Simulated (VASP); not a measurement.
## MgCd$_{3}$: 7 runs along one coordinate

System: MgCd$_{3}$ (P6₃/mmc, 8 atoms in the cell).
Method: Kohn-Sham DFT of a periodic cell, PBE, VASP PAW PBE potentials, recommended, no spin polarisation (VASP 6.6.1).

The 7 runs differ only in the geometry, by an even scaling of the cell at fixed fractional positions. The structure derives from an entry of the Crystallography Open Database.

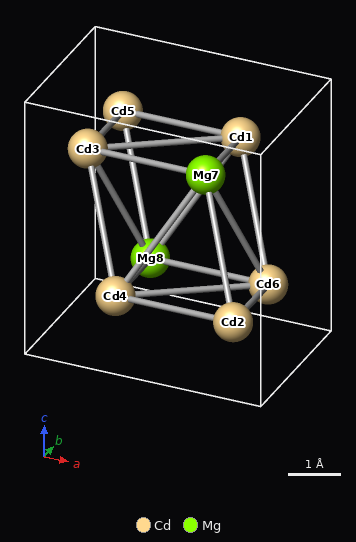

Figure 1. The structure of run 4 (ball-and-stick view of the cell of the calculation, seen slightly off an axis; atoms are numbered from 1 in the order of the input).

### INCAR of run 4
```
PREC = Accurate ; ENCUT = 520
EDIFF = 1E-7 ; ISMEAR = -1
SIGMA = 0.05 ; LREAL = False
LASPH = True ; NELM = 60
ALGO = Normal ; ISIF = 2
LWAVE = False ; LCHARG = True
GGA = PE ; LELF = True
LVHAR = True ; NBANDS = 48
```

### KPOINTS of run 4
```
Automatic mesh
0
Gamma
  5 5 5
```

### POSCAR of run 4
```
MgCd3
1.0
    6.2335000000      0.0000000000      0.0000000000
   -3.1167500000      5.3983693545      0.0000000000
    0.0000000000      0.0000000000      5.0449000000
Cd Mg
6 2
Direct
    0.6659999999      0.8330000000      0.7500000000
    0.8330000000      0.1670000001      0.2500000000
    0.1670000001      0.3340000001      0.7500000000
    0.3340000001      0.1670000001      0.2500000000
    0.1670000001      0.8330000000      0.7500000000
    0.8330000000      0.6659999999      0.2500000000
    0.6666666667      0.3333333333      0.7500000000
    0.3333333333      0.6666666667      0.2500000000
```

Command:
```bash
cat potpaw_PBE.64/Cd/POTCAR potpaw_PBE.64/Mg/POTCAR > POTCAR
mpirun -np 1 vasp_std > vasp.out
```

Lattice vectors (Å) and fractional positions of run 4:
```
   6.233500    0.000000    0.000000
  -3.116750    5.398369    0.000000
   0.000000    0.000000    5.044900
Cd  0.666000  0.833000  0.750000
Cd  0.833000  0.167000  0.250000
Cd  0.167000  0.334000  0.750000
Cd  0.334000  0.167000  0.250000
Cd  0.167000  0.833000  0.750000
Cd  0.833000  0.666000  0.250000
Mg  0.666667  0.333333  0.750000
Mg  0.333333  0.666667  0.250000
```

Run 6 has the same physical settings and fractional positions; its lattice vectors (Å) are:
```
   6.315529    0.000000    0.000000
  -3.157765    5.469409    0.000000
   0.000000    0.000000    5.111288
```

### Results, with one run withheld

```tsv
run	volume per atom (Å³)	free energy per atom, from the lowest run given (meV)	pressure (GPa)
1	19.947	31.08	5.58
2	20.372	18.28	4.11
3	20.796	9.12	2.83
4	21.221	3.15	1.70
5	21.645	0.00	0.70
6	22.069	?	?
7	22.494	0.84	−0.95
```

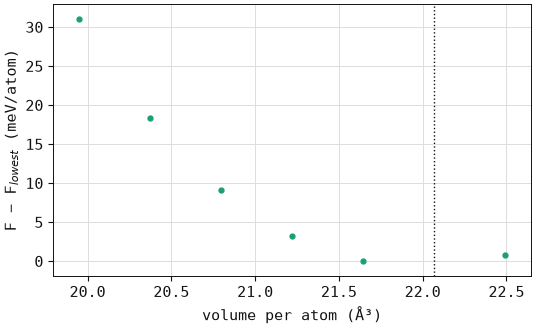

Figure 2. Free energy per atom of the runs given; the dotted line marks run 6.

Fit the runs given and predict run 6.

A cubic polynomial in V^(−2/3) (the Birch–Murnaghan form), fitted to the 6 runs given, misses them by under 0.01 meV per atom. With x = V^(−2/3) − 0.13116 Å⁻², it reads F = 5.1636 + 3202.3 x + 4.4503e+05 x² + 2.5648e+06 x³ (meV per atom). At run 6 it gives −0.67 meV per atom, and the run itself gives −0.67. The slope of the fit gives a pressure −dF/dV of −0.18 GPa there, and the run prints −0.18 GPa. The fit has its minimum at 21.980 Å³ per atom, where V d²F/dV² gives 43.8 GPa. Cell shape and fractional positions are held, so this is the stiffness under even scaling; the relaxed bulk modulus wasn't computed.

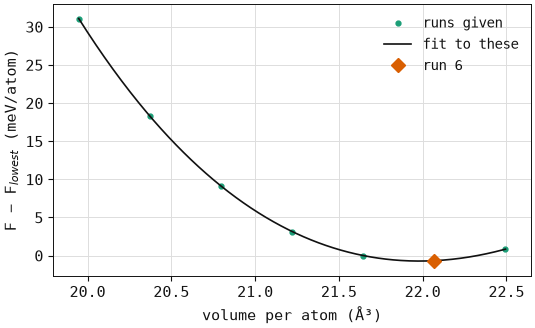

Figure 3. The fit and the withheld run.

### OSZICAR and lines of OUTCAR (run 6)
```
N       E                     dE             d eps       ncg     rms          rms(c)
DAV:   1     0.572142584443E+03    0.57214E+03   -0.38431E+04  1440   0.152E+03
DAV:   2     0.110373014347E+02   -0.56111E+03   -0.54477E+03  1512   0.401E+02
DAV:   3    -0.836285530721E+01   -0.19400E+02   -0.19221E+02  1632   0.824E+01
DAV:   4    -0.844680835565E+01   -0.83953E-01   -0.83891E-01  1552   0.462E+00
DAV:   5    -0.844715550286E+01   -0.34715E-03   -0.34714E-03  1624   0.293E-01    0.660E+00
DAV:   6    -0.806374840275E+01    0.38341E+00   -0.12464E+00  1584   0.821E+00    0.567E+00
DAV:   7    -0.804368326143E+01    0.20065E-01   -0.84794E-02  1568   0.157E+00    0.321E+00
DAV:   8    -0.803951273777E+01    0.41705E-02   -0.13784E-02  1560   0.806E-01    0.167E-01
DAV:   9    -0.803957478782E+01   -0.62050E-04   -0.49204E-04  1616   0.120E-01    0.660E-02
DAV:  10    -0.803964827861E+01   -0.73491E-04   -0.95479E-05  1560   0.711E-02    0.763E-03
DAV:  11    -0.803964916406E+01   -0.88544E-06   -0.46319E-06  1640   0.114E-02    0.306E-03
DAV:  12    -0.803964913999E+01    0.24065E-07   -0.12158E-07  1208   0.138E-03
   1 F= -.80396491E+01 E0= -.80258636E+01  d E =-.275712E-01
[... from OUTCAR:]
  free energy    TOTEN  =        -8.03964914 eV
  energy without entropy =       -8.01207796  energy(sigma->0) =       -8.02586355
 E-fermi :   2.9652     XC(G=0): -10.3487     alpha+bet : -6.9358
  free  energy   TOTEN  =        -8.0396491400 eV
  energy  without entropy=       -8.0120779605  energy(sigma->0) =       -8.02586355
```

Wall time of the runs with 8 atoms in the input: PBE single point, 78 s; PBE equation of state (5 runs), 73 to 84 s each. They ran on one MPI rank of Intel Xeon Platinum 8375C (Ice Lake). This isn't a like-for-like benchmark. The hosts were shared, so the times are rough.
